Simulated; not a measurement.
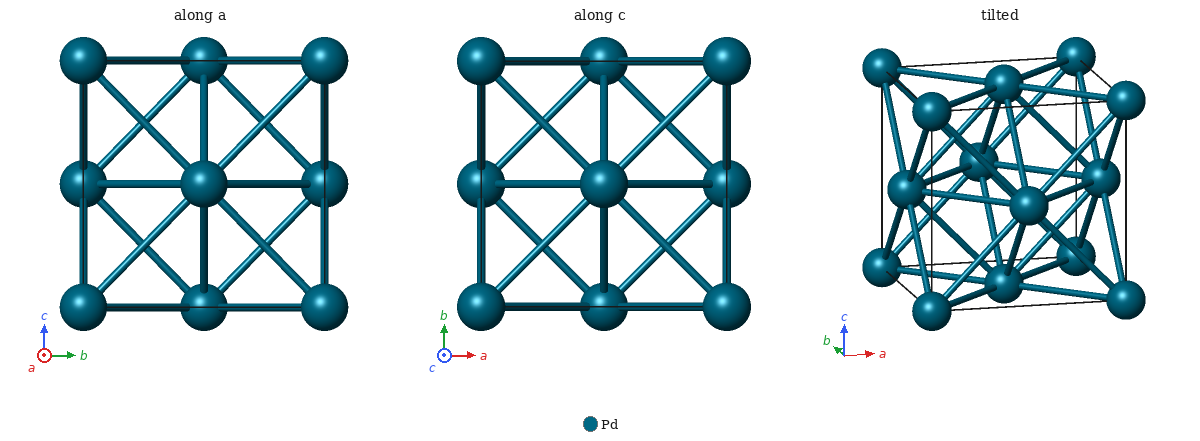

The figure gives a ball-and-stick picture of the atoms, viewed along the a axis, along the c axis and slightly off an axis. The lines enclose the drawn cell (a repeat of the simulation cell); boundary atoms appear with their images.

Cell parameters: a = 3.89 Å, b = 3.89 Å, c = 3.98 Å, α = 90.00°, β = 90.00°, γ = 90.00°.

> How many atoms make up the cell?

4 (palladium), counting shared atoms by their share.

> How do the bonded atoms link up through the crystal?

The bonds build a three-dimensional framework.

> If the small displacements are ignored, what structure is it?

Strictly the space group is I4/mmm (No. 139, within 0.01 Å). It is a distorted form of a face-centred cubic structure, space group Fm-3m (No. 225) within 0.25 Å: face-centred cubic (Cu type).

It derives from a structure listed in the Materials Project. The cell was then strained or its atoms displaced on purpose. It went into a calculation with the program.

The run behind this took 79 s (wall time) on one thread (processor not recorded). The program was a development build.
